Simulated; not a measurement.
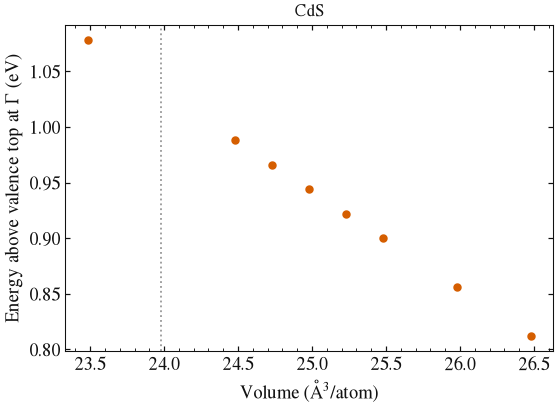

Lowest conduction level at Γ, counted from the valence-band top at Γ. One run is left out (dotted line).

System: wurtzite CdS, space group P6_3mc, 4 atoms in the cell. The cell is scaled at fixed shape and fractional positions. At 24.98 Å³/atom, a = 4.135 Å, c = 6.749 Å (hexagonal axes). Level of theory: LDA, all-electron LAPW, no spin polarisation, no spin-orbit coupling, 8×8×4 k mesh.

| volume | Γ (eV) | pressure (GPa) |
| --- | --- | --- |
| 23.48 Å³/atom | 1.08 | 1.2 |
| 24.48 Å³/atom | 0.99 | −1.5 |
| 24.73 Å³/atom | 0.97 | −2.1 |
| 24.98 Å³/atom | 0.94 | −2.7 |
| 25.23 Å³/atom | 0.92 | −3.2 |
| 25.48 Å³/atom | 0.90 | −3.7 |
| 25.98 Å³/atom | 0.86 | −4.7 |
| 26.48 Å³/atom | 0.81 | −5.5 |

Estimate the values at 23.98 Å³/atom.

A fit through the other points against the logarithm of the volume gives 1.03 eV at Γ (a straight line). The run itself gives 1.03 eV, within 0.01 eV of the estimate.

What is the deformation potential dE/d ln V?

A straight line against ln V has a slope of −2.2 eV at Γ.

LDA, GGA and most meta-GGA functionals understate gaps.

Cost: 9 timed runs behind this (inputs of 4 atoms) needed 74 s to 2.3 min of wall time each (median 76 s), on one thread of Arm Neoverse V1. Launch command: `dft run input.yaml --threads 1 --pin off --max-ram 4096MiB --backend cpu --events-out ev --progress --plain --runs-dir out`. The hosts were shared with other jobs. The program was a development build.
